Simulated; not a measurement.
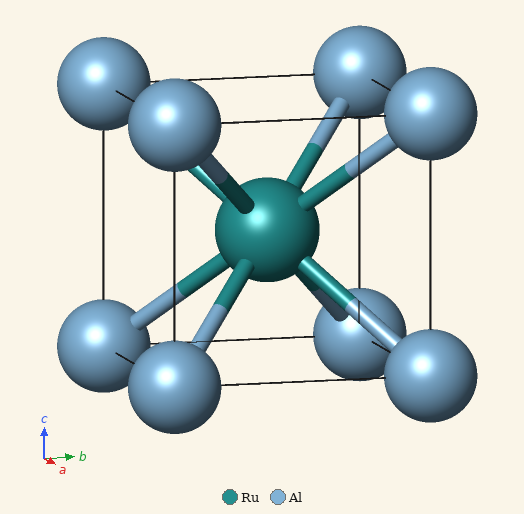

The crystal in a ball-and-stick representation, seen slightly off an axis. One simulation cell is framed, with atoms on its boundary repeated.

```
CELL_PARAMETERS angstrom
3.04048 0.00000 0.00000
0.00000 3.04048 0.00000
0.00000 0.00000 3.04048
ATOMIC_POSITIONS crystal
Ru 0.50000 0.50000 0.50000
Al 0.00000 0.00000 0.00000
```

Calculation details: unnamed code, DFT, PAW plane waves, PBE; plane waves to 420 eV, an 11×11×11 k-point grid, Fermi-Dirac smearing of 0.1 eV, no spin polarisation.

> What does a Bader analysis give?

Al +1.82 e; Ru -1.82 e.

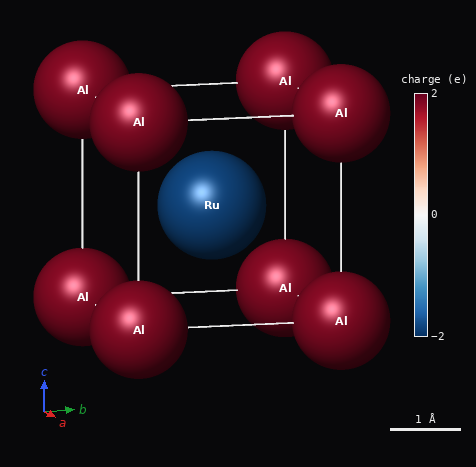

The atoms coloured by those charges.

Note that this is a structure as deposited in the Crystallography Open Database, scaled to 105.0 % of the listed volume, and that it hasn't been relaxed. An electronic-structure calculation with the program was run on it.

At this level of theory the cell isn't at rest (stretched, at -7 GPa), so its distances can differ from those at equilibrium, the more so the softer the solid.

Time and hardware: the run behind this (2 atoms in its input) took 19 s (wall time) on one thread (processor not recorded). The program was a development build.
